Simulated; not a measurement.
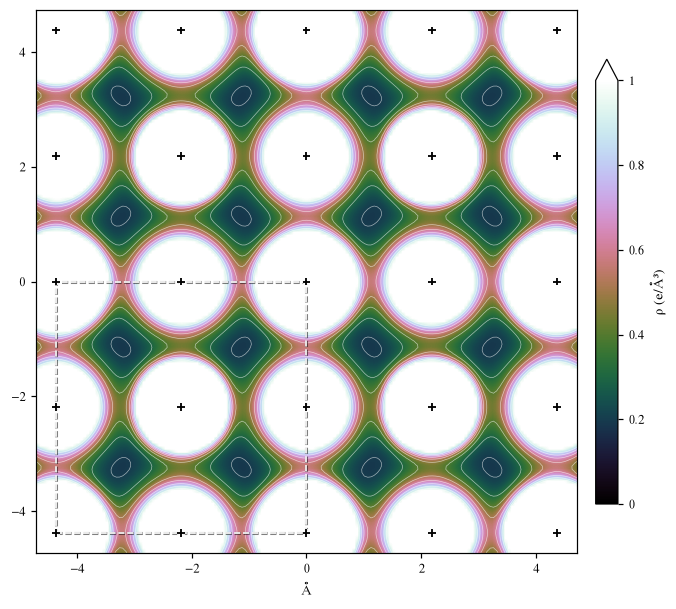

The valence electron density on a plane through atoms (crosses mark nuclei in the plane).

The calculation used Kohn-Sham DFT of a periodic cell, PBEsol, built-in PAW.

Candidates:
A. LaSbTe, a = 4.41 Å, b = 4.41 Å, c = 9.74 Å, α = 90.00°, β = 90.00°, γ = 90.00°. Space group P1; a structure from a database of computed crystals, not necessarily the ambient phase; changed on purpose from its base cell (atoms moved at random by about 0.05 A); not relaxed (largest force 0.5 eV/Å); computed pressure about −3 GPa in this cell.
B. TaN, a = 4.45 Å, b = 4.45 Å, c = 4.45 Å, α = 90.00°, β = 90.00°, γ = 90.00°. Space group Fm-3m; a structure from a database of computed crystals, not necessarily the ambient phase; computed pressure about −17 GPa in this cell.
C. ZrTiN2, a = 3.09 Å, b = 3.09 Å, c = 4.37 Å, α = 90.00°, β = 90.00°, γ = 90.00°. Space group P4/mmm; a structure from a database of computed crystals, not necessarily the ambient phase; computed pressure about 7 GPa in this cell.

> Which candidate gave the map?

Candidate C: ZrTiN2 on the (110) plane of the conventional cell, which holds Zr, Ti and N. Zr–N (2.18 Å): ρ at the midpoint is about 0.58 e/Å³. Ti–N (2.18 Å): the density is about 0.44 e/Å³ at the midpoint.

Cost: 3 timed runs behind this (PBEsol single point; inputs of 2 to 6 atoms) took 2.9 to 46 s of wall time each, on one thread of Intel Xeon at 2.3 GHz. Launch command: `dft run input.yaml --threads 1 --pin off --max-ram 3584MiB --backend cpu --events-out ev --progress --plain --runs-dir out`. The hosts were shared, and the program was a development build.
